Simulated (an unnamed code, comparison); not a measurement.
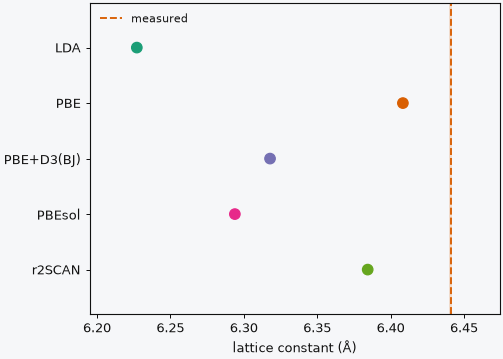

Method: density functional and related methods for the ideal system with static nuclei, beside a published experiment (unnamed code).

Figure. Lattice constant c (P-3c1, standard setting, hexagonal axes) by several levels of theory beside the measured value for LuH₃ (hexagonal (hcp-LuH3)), space group P-3c1 (No. 165).

The measurement: X-ray diffraction refinement; synthesised at 5 GPa and 1100 C from Lu and NH3BH3, recovered to ambient.

Settings: LDA: 420 eV, k mesh 9×9×6, own relaxed cell; PBE: 420 eV, k mesh 9×9×6, own relaxed cell; PBE+D3(BJ): 420 eV, k mesh 9×9×6, own relaxed cell; PBEsol: 420 eV, k mesh 9×9×6, own relaxed cell; r2SCAN: 500 eV, k mesh 9×9×6, own relaxed cell.

The measured value is 6.441 ± 0.001 Å. Nearest: PBE. From nearest to farthest: PBE 6.408 (−0.5 %); r2SCAN 6.384 (−0.9 %); PBE+D3(BJ) 6.318 (−1.9 %); PBEsol 6.294 (−2.3 %); LDA 6.227 (−3.3 %) (values in Å). All levels lie below the measurement.

Keep in mind: about the measurement and the calculation: same hexagonal axis of the same P-3c1 cell, measured at ambient conditions against static nuclei.

Notes kept with the whole set of runs made for this paper; some concern runs or levels that aren't shown here:
- Cells, moduli and phonons were computed without spin-orbit coupling.

Wall times with 24 atoms in the input, where recorded: PBE single point, 3.6 s; PBE+D3(BJ) cell relaxation, 2.8 min; PBE cell relaxation, 3 min; LDA cell relaxation, 3.7 min; PBEsol cell relaxation, 3.9 min; r2SCAN cell relaxation, 3.9 min. They ran on 4 threads of Arm Neoverse V2. Each time covers all that its run computed. The hosts were shared with other jobs. The unnamed code was a development build.
